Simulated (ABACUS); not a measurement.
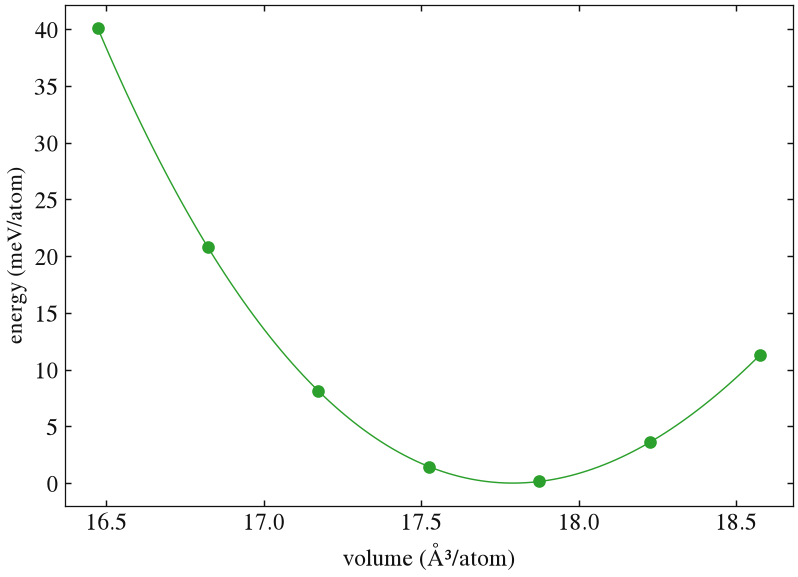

Plotted: energy against volume for CoTe, space group P6_3/mmc (No. 194).

Cell as given: a = 3.886 Å, b = 3.886 Å, c = 5.360 Å, α = 90.00°, β = 90.00°, γ = 120.00°; 4 atoms.

Calculation (ABACUS 3.10.1): DFT in plane waves or numerical atomic orbitals with pseudopotentials, collinear spins; energies at scaled volumes of the given cell, shape and fractions fixed, counted from the fit's minimum, third-order Birch-Murnaghan fit. Level: PBE, collinear spin.

```
         setting                                value
          k mesh                                8×8×5
     occupations                          Fermi–Dirac
  smearing width                              0.05 eV
      potentials  PseudoDojo NC SR 0.4.1 PBE standard
     wave cutoff                              1361 eV
  density cutoff                              5442 eV
program settings                           basis TZDP
```

Q: How stiff is the solid, and where is its volume at rest?

A: A third-order Birch–Murnaghan fit gives V0 = 17.79 Å³/atom, B0 = 114 GPa and B′ = 4.8.

Keep in mind: home made orbitals; shape and atomic fractions are frozen while scaling, which makes layered, chain and framework solids too stiff.

Cost: 8 timed runs behind this (PBE equation of state; inputs of 4 atoms) took 58 s to 7.8 min of wall time each (median 69 s), on 4 MPI ranks of Intel Xeon at 2.6 GHz (Ice Lake). Launch command: `OMP_NUM_THREADS=1 mpirun -np 4 abacus > log`. The hosts were shared with other jobs, which can slow a run.
